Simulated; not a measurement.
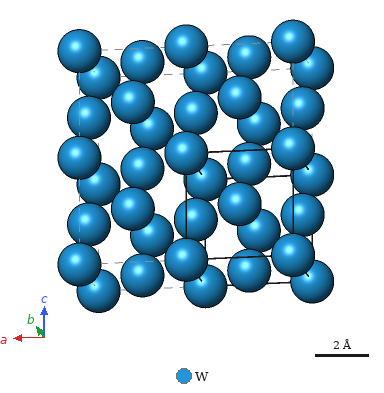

Spheres-only drawing of the structure, looking from a general direction. A 2×1×2 array of cells is drawn; the drawn cell (a repeat of the simulation cell) has the solid edges.

W, a = 4.12 Å, b = 4.12 Å, c = 4.18 Å, α = 90.00°, β = 90.00°, γ = 90.00°.

Computational set-up: unnamed code, DFT PBEsol, scalar-relativistic, plane waves, PAW, a 420 eV plane-wave basis, k-points about 0.13 Å⁻¹ apart, Gaussian smearing of 0.15 eV, no spin polarisation.

**Predict the gap.**

No gap: in this calculation bands cross the Fermi level.

**Give the pressure and its sign.**

The computed pressure is -25.5 GPa (stretched: it would shrink). The stress isn't hydrostatic: its largest component is 26.9 GPa in size.

The starting point was a structure as deposited in the Crystallography Open Database. The cell was then strained or its atoms displaced on purpose. It went into a calculation with the program.

At this level of theory the cell isn't at rest (stretched, at -26 GPa), so its distances can differ from those at equilibrium, the more so the softer the solid.

Timing: the PBEsol single point behind this took 5.4 s on one thread of Arm Neoverse V2, with a peak memory of 0.39 GiB. Launch command: `dft run input.yaml --threads 1 --pin off --max-ram 2560MiB --backend cpu --events-out ev --progress --plain --runs-dir out`. The host was shared with other jobs. The program was a development build.
